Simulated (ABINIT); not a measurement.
# Run report: Pb, geometry relaxation (part 3 of 3)

The same run, continued: Pb (P6₃/mmc, 2 atoms in the cell); Kohn-Sham DFT of a periodic cell, PBEsol, JTH PAW PBE v2.0, no spin polarisation (ABINIT 10.8.3); cutoff 598.65 eV, 9×9×5 k-mesh, fermi-dirac of 0.05 eV. The structure derives from an entry of the Crystallography Open Database.

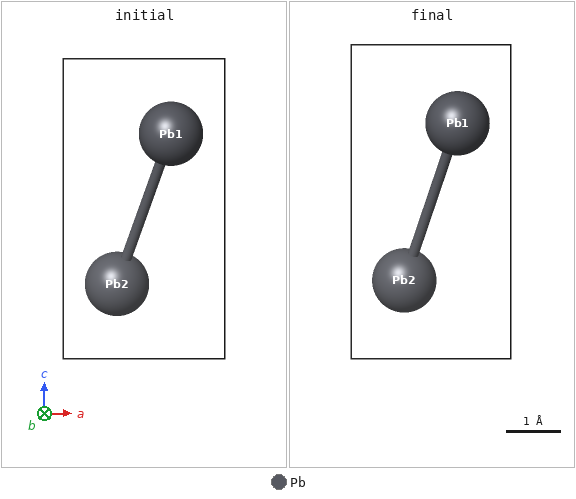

Before (left) and after (right) the relaxation, at one scale (ball-and-stick view of the cell of the calculation, along the b axis). The energy falls by 15.5 meV per atom in 4 geometry steps. All forces vanish by symmetry, so only the cell relaxes. The atoms keep their places relative to the cell (all moves are under 0.005 Å). The drawn cell changes as follows: a = b 3.480 → 3.434 Å (−1.3 %), c 5.590 → 5.850 Å (+4.6 %); the volume changes by +1.9 %. Among the contacts that change: Pb1–Pb2 3.442 → 3.533 Å, Pb1–Pb1 3.480 → 3.434 Å. The space group stays P6_3/mmc (No. 194). (Atoms are counted from 1 in the order of the input.)

The run was set up as follows.

### Input file
```
# Pseudopotentials
pp_dirpath "./"
pseudos "Pb.GGA_PBE-JTH.xml"

# Structure
acell 6.5762469137 6.5762469137 10.5635690367
rprim
     1.0000000000     0.0000000000     0.0000000000
    -0.5000000000     0.8660254038     0.0000000000
     0.0000000000     0.0000000000     1.0000000000
ntypat 1
znucl 82
natom 2
typat 1 1
xred
     0.6666666667     0.3333333333     0.7500000000
     0.3333333333     0.6666666667     0.2500000000
chkprim 0
chksymtnons 0
tolsym 1.0e-6

# Plane-wave basis
ecut 22.0
pawecutdg 44.0
pawxcdev 0

# k points
kptopt 1
ngkpt 9 9 5
nshiftk 1
shiftk 0.0 0.0 0.0

# Exchange and correlation
ixc -116133

# Bands and occupations
nband 18
occopt 3
tsmear 0.00183747

# SCF cycle
nstep 100
tolvrs 1.0e-9

# Output
iomode 3
prtwf 0
prtden 0
prteig 0
prtebands 0
enunit 2

# Relaxation
ionmov 22
ntime 60
tolmxf 5.0e-5
optcell 2
dilatmx 1.08
ecutsm 0.5
```

Launch command:
```bash
abinit run.abi > log 2>&1
```

### Key numbers

| quantity | value |
| --- | --- |
| outcome | converged |
| space group (tolerance 0.01 Å) | P6₃/mmc (194) |
| electrons treated | 28 |
| free energy | −3332.8435 eV |
| Fermi energy | 7.218 eV |
| gap on the k-point mesh | none (metallic) |
| pressure | 0.00 GPa |
| final volume | 59.74 Å³ |
| largest force (length of the vector) at the end | under 0.001 eV/Å |
| final cell | a = 3.434 Å, b = 3.434 Å, c = 5.850 Å, α = 90.00°, β = 90.00°, γ = 120.00° |
| hardware | 1 thread of Intel Xeon (Sapphire Rapids), 32 GiB of memory available, shared host |
| wall time | 4.4 min |
| peak memory | 0.18 GiB |

### Remarks

Spin–orbit coupling is left out, which matters for Pb.
